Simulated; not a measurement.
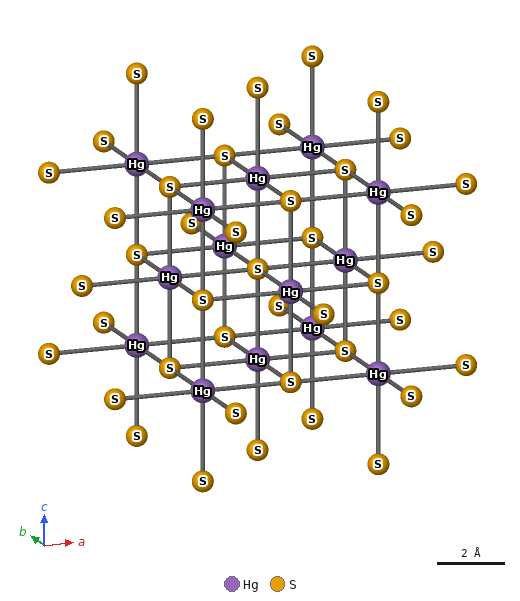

This is a symmetric starting cell of HgS (made from another compound by putting S in place of Se). Style: ball-and-stick. Shown: the conventional cell (4 times the calculation's cell), slightly off an axis. Lengths and directions refer to the drawn axes.

All numbers below come from DFT PBEsol, scalar-relativistic, plane waves, PAW. Set-up: plane-wave cutoff 420 eV; k-point mesh 12 × 12 × 12; occupations gaussian; smearing width 0.1 eV; no spin polarisation.

Change: All lengths are scaled by +4.4 % (volume +13.9 %), the atoms keeping their fractional coordinates. No relaxation follows. The starting cell wasn't computed here and needn't be at equilibrium, so the pressure needn't be due to the change alone.

Input
```yaml
crystal:
  lattice:
    - [0.0, 2.9247866051, 2.9247866051]
    - [2.9247866051, 0.0, 2.9247866051]
    - [2.9247866051, 2.9247866051, 0.0]
  atoms:
    - { symbol: Hg, position: [0.0, 0.0, 0.0] }
    - { symbol: S, position: [0.5, 0.5, 0.5] }
basis:
  ecutwfc: 420
kpoints:
  mp_grid: { grid: [12, 12, 12] }
hamiltonian:
  xc: pbesol
scf:
  occupations: { method: gaussian, width: 0.1 }
output:
  forces: true
  stress: true
  eigenvalues: true
```

Launched with:
```bash
dft run input.yaml --threads 1 --pin off --max-ram 1331MiB --backend cpu --events-out ev --progress --plain --runs-dir out
```

Predict the response.

The pressure is −10.1 GPa (not all of it need come from the change, since the unchanged cell can be under pressure at this level too). All forces vanish by symmetry. Among the bonded contacts that change: Hg–S 2.801 → 2.925 Å. The space group stays Fm-3m (No. 225).

Drawn alike, the variant:

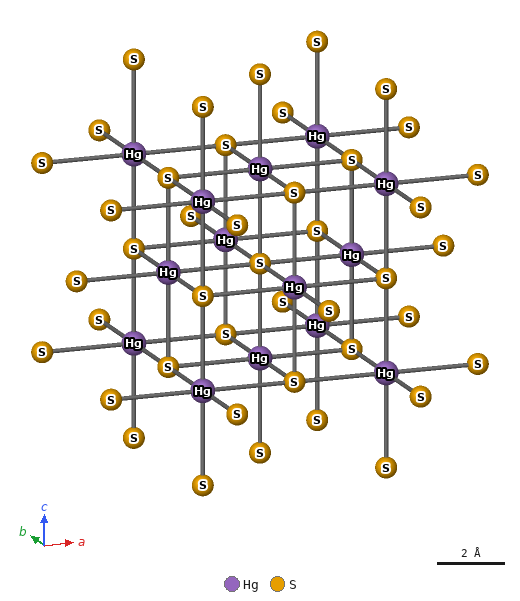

The PBEsol single point behind this (2 atoms in its input) needed 7.1 s (wall time) on one thread (processor not recorded). The program was a development build.
